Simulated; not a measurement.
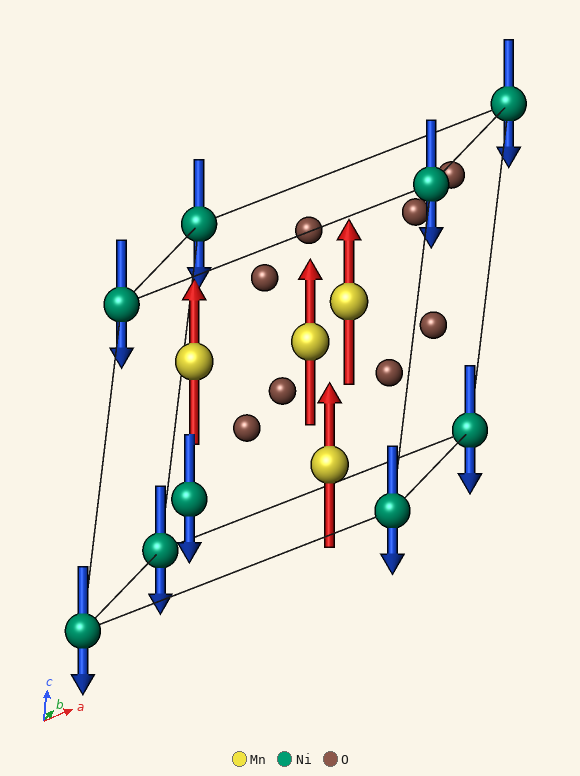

We look at a spheres-only model of the crystal slightly off an axis. Lines trace the edges of the simulation cell. Arrows are the site magnetic moments above 0.25 μB (those induced on non-metal atoms are left out); longer means larger, and red and blue are up and down (without spin-orbit coupling the axis itself is arbitrary).

This is the lowest state found for Mn2NiO4. Theory: DFT, PAW plane waves, PBE+U. Numerical settings: an energy cutoff of 420 eV, a 5×5×5 mesh of k-points, Fermi-Dirac smearing of 0.1 eV, U_eff = 5.17 eV on Mn d, U_eff = 5.79 eV on Ni d, collinear spins.

> What do the arrows say about the order?

Ferrimagnetic (within this cell). Site moments: 4 Mn +3.7 μB and 2 Ni −1.6 μB. The net spin moment of the whole cell is 12.0 μB, including what lies between the atoms and on sites without an arrow.

Shown is a structure as deposited in the Crystallography Open Database, scaled to 98.6 % of the listed volume, as it stood before any relaxation. It went into a calculation with the program.

At this level of theory the cell isn't at rest (compressed, at 13 GPa), so its distances can differ from those at equilibrium, the more so the softer the solid, and its magnetic state may change on relaxation.

Time and hardware: the run behind this (14 atoms in its input) took 7 min (wall time) on 2 threads (processor not recorded). The program was a development build.
